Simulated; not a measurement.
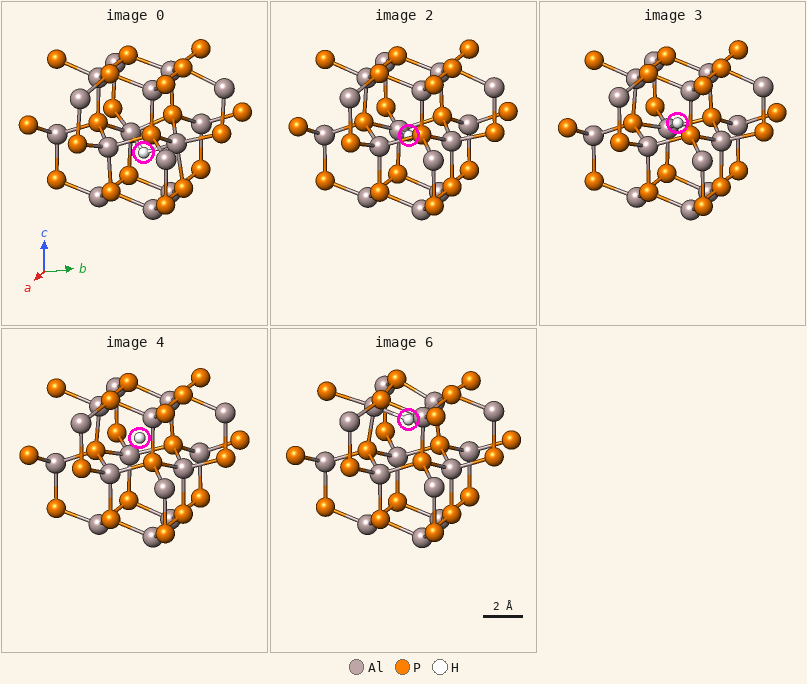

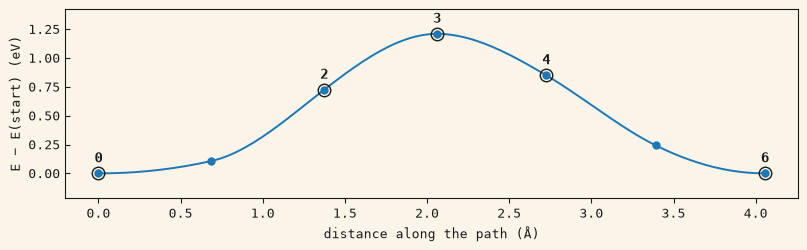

A search for the minimum-energy path of a defect cell of composition Al16P16H (cell charge −1) (33 atoms in the cell) by the nudged elastic band. Images are numbered from 0 (start) to 6 (end). A ball-and-stick model of the atoms within 5.8 Å of the middle of the path, seen slightly off an axis. The moving atom is ringed, with any periodic copies. Bonds to atoms that aren't drawn are left out.

Level of theory: DFT PBEsol, scalar-relativistic, plane waves, PAW. Run with plane-wave cutoff 420 eV; k-point mesh 2 × 2 × 2; Gaussian smearing 0.02 eV; 5 movable images; climbing image.

### Read off the barrier and say what moves.

The H atom travels furthest, 3.18 Å from end to end, along +c, on a path that bends up to 0.24 Å away from the straight line. At the highest image its nearest neighbour (Al) is 1.86 Å away, against 1.89 Å at the start, and the surrounding atoms stand up to 0.27 Å off the mean of their end positions. The two ends have the same energy, and the highest point, image 3, lies 1.21 eV above the start. The band converged in 19 iterations. The largest component of the band force went from 0.74 to 0.029 eV/Å. The climbing image converged on the top of the path. Its curvatures weren't checked.

Limits of the set-up: the periodic images lie only 7.7 Å apart, so the values are limited by the cell's size; the cell is charged, on a uniform background, and energies carry no finite-size correction.

The PBEsol path search behind this (33 atoms in its input) took 17 min of wall time on 4 threads of Arm Neoverse V1, with a peak memory of 3.5 GiB. The command was `dft run input.yaml --threads 4 --pin off --max-ram 8192MiB --backend cpu --events-out ev --progress --plain --runs-dir out`. The host was shared, so the time is rough. The program was a development build.
